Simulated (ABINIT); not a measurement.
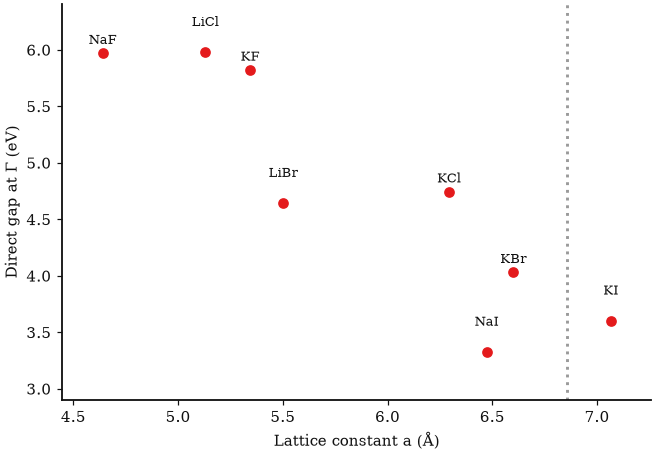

Direct gap at Γ, for nine rocksalt crystals against the lattice constant, each in its database cell. All by ABINIT with LDA, without spin-orbit coupling, no moments; potentials: PseudoDojo NC SR LDA v0.4.1 standard (NaF, KF, LiBr, KCl, NaI, KBr, RbBr and KI); JTH PAW LDA v2.0 (LiCl).

```csv
compound,a (Å),k mesh,Γ (eV)
NaF,4.640,8×8×8,5.97
LiCl,5.130,12×12×12,5.98
KF,5.344,7×7×7,5.82
LiBr,5.501,6×6×6,4.64
KCl,6.293,5×5×5,4.74
NaI,6.473,5×5×5,3.33
KBr,6.600,7×7×7,4.03
KI,7.066,5×5×5,3.60
```

Question: RbBr (a = 6.854 Å, dotted line) is left out. Estimate its value at Γ.

Answer: A straight line through the other values at Γ gives 3.65 eV. The run gives 3.95 eV at Γ, so the line misses by 0.30 eV: a straight line in the lattice constant doesn't capture this level.

Question: Does the value at Γ follow the lattice constant?

Answer: Loosely: it tends to fall by about 1.1 eV per Å (correlation −0.90). More than one element changes from compound to compound, so size isn't the only cause. The lowest value is 3.33 eV (NaI) and the highest 5.98 eV (LiCl).

LDA, GGA and most meta-GGA functionals understate gaps. Spin-orbit coupling is left out, which matters for I and Br. The cells aren't all at rest for this functional, so they lie at different pressures.

Wall time of the runs with 2 atoms in the input: LDA single point (8 runs), 6.4 to 32 s each; LDA band structure, 3.3 min. They ran on one thread of various Arm Neoverse processors. Launch command: `abinit run.abi > log 2>&1`. Each time covers all that its run computed. The hosts were shared with other jobs, which can slow a run.
